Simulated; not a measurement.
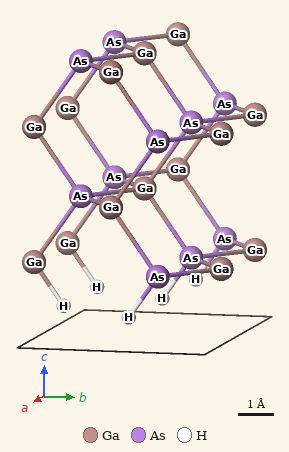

Starting structure of a slab of composition Ga2As2H (cut from the F-43m phase). A ball-and-stick model of the cell of the calculation, outlined in the plane, without the vacuum (origin shifted), seen slightly off an axis.

Case: clean slab, lower planes held. The slab is the (1 1 0) face of GaAs. 8 atoms are held fixed.

Method: DFT PBE+D3(BJ), scalar-relativistic, plane waves, PAW.

The input:
```yaml
crystal:
  lattice:
    - [8.0267119389, 0.0, 0.0]
    - [0.0, 5.6757424426, 0.0]
    - [0.0, 0.0, 23.2856036546]
  atoms:
    - { symbol: Ga, position: [0.25, 0.5, 0.3979097917] }
    - { symbol: Ga, position: [0.75, 0.5, 0.3979097917] }
    - { symbol: As, position: [0.5, 0.25, 0.3979097917] }
    - { symbol: As, position: [0.0, 0.25, 0.3979097917] }
    - { symbol: Ga, position: [0.5, 0.0, 0.4840865563] }
    - { symbol: Ga, position: [0.0, 0.0, 0.4840865563] }
    - { symbol: As, position: [0.75, 0.75, 0.4840865563] }
    - { symbol: As, position: [0.25, 0.75, 0.4840865563] }
    - { symbol: Ga, position: [0.75, 0.5, 0.5702633209] }
    - { symbol: Ga, position: [0.25, 0.5, 0.5702633209] }
    - { symbol: As, position: [0.0, 0.25, 0.5702633209] }
    - { symbol: As, position: [0.5, 0.25, 0.5702633209] }
    - { symbol: Ga, position: [0.0, 0.0, 0.6564400855] }
    - { symbol: Ga, position: [0.5, 0.0, 0.6564400855] }
    - { symbol: As, position: [0.25, 0.75, 0.6564400855] }
    - { symbol: As, position: [0.75, 0.75, 0.6564400855] }
    - { symbol: H, position: [0.25, 0.6576697544, 0.3435599145] }
    - { symbol: H, position: [0.75, 0.6576697544, 0.3435599145] }
    - { symbol: H, position: [0.5, 0.0953819182, 0.3446118476] }
    - { symbol: H, position: [0.0, 0.0953819182, 0.3446118476] }
basis:
  ecutwfc: 420
kpoints:
  mp_grid: { grid: [2, 3, 1] }
hamiltonian:
  xc: pbe
  dispersion: d3bj
scf:
  occupations: { method: gaussian, width: 0.05 }
output:
  forces: true
  eigenvalues: true
  write_density: true
  write_potential: true
  elf: true
  volumetric_format: npy
relax:
  adjacent_minimum: "off"
  f_tol: 0.03
  max_steps: 70
  constraints: [{ sites: [0, 1, 2, 3, 4, 5, 6, 7] }]
efield:
  axis: 3
  dipole_correction: true
  ramp_width: 0.04
```

Command:
```bash
dft run input.yaml --threads 8 --pin off --max-ram 20480MiB --backend cpu --events-out ev --progress --plain --runs-dir out
```

**Where does the constrained relaxation end?**

After 5 accepted moves (6 points after the start) the energy has fallen by 1.534 eV per cell of the calculation. Largest force component left free by the constraints: 1.5 eV/Å at the start, 0.012 eV/Å at the end. 1 step only repeated the SCF at the same geometry. The largest moves, 0.60 Å, are those of Ga13 and Ga14. Ga14 goes at 41° to the normal (−c side). Largest moves by element: Ga 0.60 Å, As 0.31 Å, H 0.03 Å. The cell doesn't change. Some distances before and after: Ga10–As15 2.458 → 2.493 Å, Ga1–H17 1.550 → 1.575 Å, As11–Ga13 2.458 → 2.442 Å, As7–Ga9 2.458 → 2.473 Å. Bond angles that change, for instance: Ga10–As15–Ga13 109.5° → 88.7°, Ga5–As12–Ga14 109.5° → 94.0°, As11–Ga13–As15 109.5° → 124.2°. The run took 71 s on 8 threads of Arm Neoverse V1 (shared host), peak memory 2.2 GiB.

Step by step:

```
step  E − E(0), meV/atom  largest force component, eV/Å                         note
   0                0.00                         1.4777                             
   1              -50.30                         0.9142                             
   2              -71.38                         0.3694                             
   3              -75.68                         0.2208                             
   4              -76.64                         0.0976                             
   5              -76.72                         0.0118                             
   6              -76.72                         0.0119  same geometry, SCF repeated
```

After the run, drawn alike:

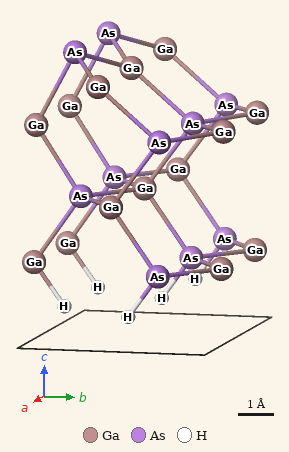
